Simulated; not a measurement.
# Al$_{17}$CdN$_{18}$ (cell with a defect): what the fields show

```
Cd Al N
1.0
     4.69531   -2.71084   -5.01802
    -4.69531   -2.71084   -5.01802
     0.00000    5.42167   -5.01802
Cd Al N
1 17 18
Direct
  0.27627 0.27627 0.94294
  0.94209 0.27832 0.27951
  0.61285 0.94209 0.94499
  0.61285 0.27832 0.60875
  0.27832 0.94209 0.27951
  0.94209 0.61285 0.94499
  0.94608 0.94608 0.61275
  0.61237 0.61237 0.27904
  0.27832 0.61285 0.60875
  0.88269 0.22130 0.88796
  0.55988 0.22243 0.22655
  0.22130 0.88269 0.88796
  0.22130 0.22130 0.54936
  0.88972 0.88972 0.22280
  0.55988 0.55988 0.88909
  0.55613 0.88972 0.55639
  0.22243 0.55988 0.22655
  0.88972 0.55613 0.55639
  0.13162 0.13162 0.79829
  0.82000 0.15166 0.15024
  0.48357 0.82000 0.81833
  0.48357 0.15166 0.48667
  0.15166 0.82000 0.15024
  0.82000 0.48357 0.81833
  0.81796 0.81796 0.48462
  0.48441 0.48441 0.15108
  0.15166 0.48357 0.48667
  0.07391 0.44896 0.11563
  0.76243 0.42888 0.42909
  0.44896 0.07391 0.11563
  0.44896 0.44896 0.74058
  0.09426 0.09426 0.42382
  0.76243 0.76243 0.09555
  0.75715 0.09426 0.76093
  0.42888 0.76243 0.42909
  0.09426 0.75715 0.76093
```

Spin-polarised.

All numbers below come from an electronic-structure code, DFT PBE, scalar-relativistic, plane waves, PAW.

In a PAW calculation such maps are meaningful between the atoms, not at the nuclei.

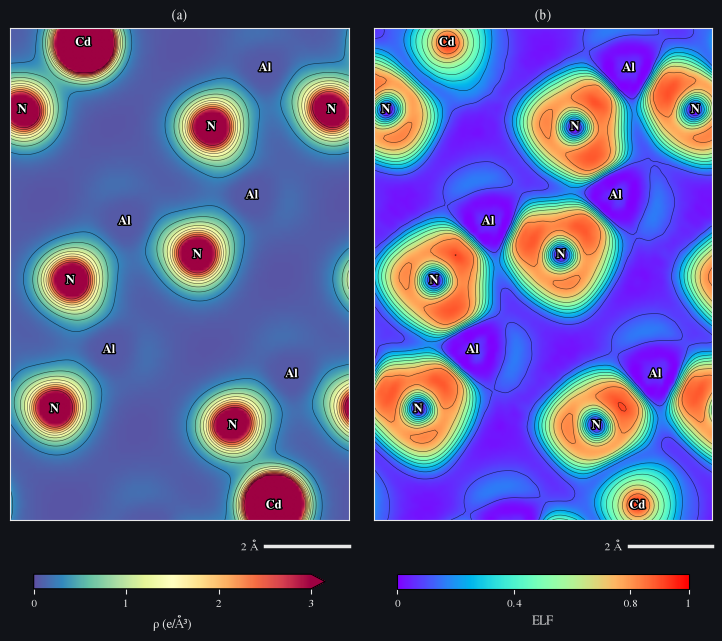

Figure 1. (a) valence charge density (pseudo); (b) ELF on the (011̄) plane of the calculation cell.

Q: Describe what can be read from this map.

A: Atoms in the plane: Cd, Al and N.
Al–N (1.87 Å): the density is about 0.71 e/Å³ at the midpoint; the ELF peaks at about 0.90 between the atoms.
Cd–N (2.16 Å): the density is about 0.59 e/Å³ at the midpoint; the ELF peaks at about 0.75 in the valence shell of N, 0.6 Å from its nucleus, and is about 0.15 at the midpoint; no localised pair shows between them.
Al–N (1.91 Å): ρ at the midpoint is about 0.67 e/Å³; the ELF peaks at about 0.90 between the atoms.
Between the atoms the lowest density in this plane is 0.04 e/Å³.
The features right at Cd lie inside the PAW spheres, where the map follows smoothed inner orbitals and isn't to be read closely.

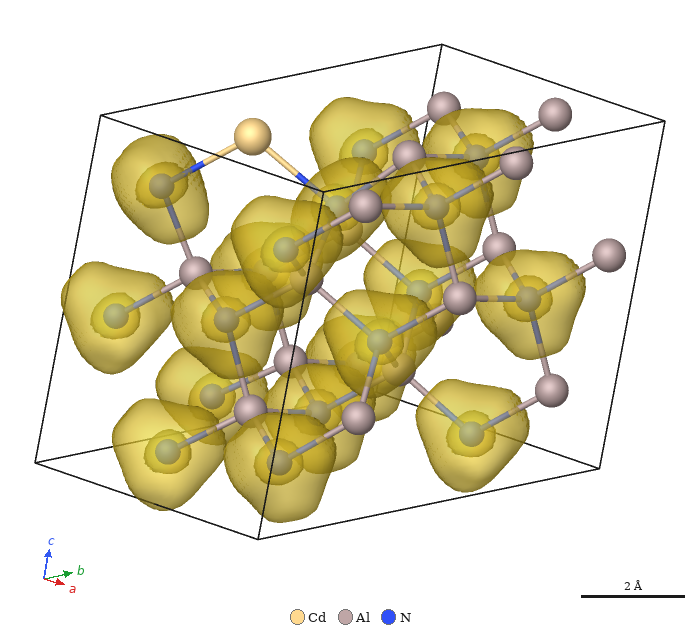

Figure 2. Isosurface of the electron localisation function at 0.7 (yellow), seen at an oblique angle. Core shells and regions of very low density are left out. Sticks mark near contacts.

Q: Describe the localisation domains.

A: The surface consists of 18 regions on N in which the atom's valence shell and bonds are merged, counted in one cell of 36 atoms. Any copies at cell faces, edges or corners count once. Along the contacts the grid gives the following. Al–N (1.85 Å): the ELF peaks at about 0.90 between the atoms.

Q: Metal or insulator at this level of theory?

A: It has no gap at the Fermi level at this level of theory.

Run time: the PBE relaxation behind this (36 atoms in its input) took 32 s on 8 threads of Arm Neoverse V1, with a peak memory of 1.2 GiB. Launch command: `dft run input.yaml --threads 8 --pin off --max-ram 16384MiB --backend cpu --events-out ev --progress --plain --runs-dir out`. The host was shared, and the program was a development build.
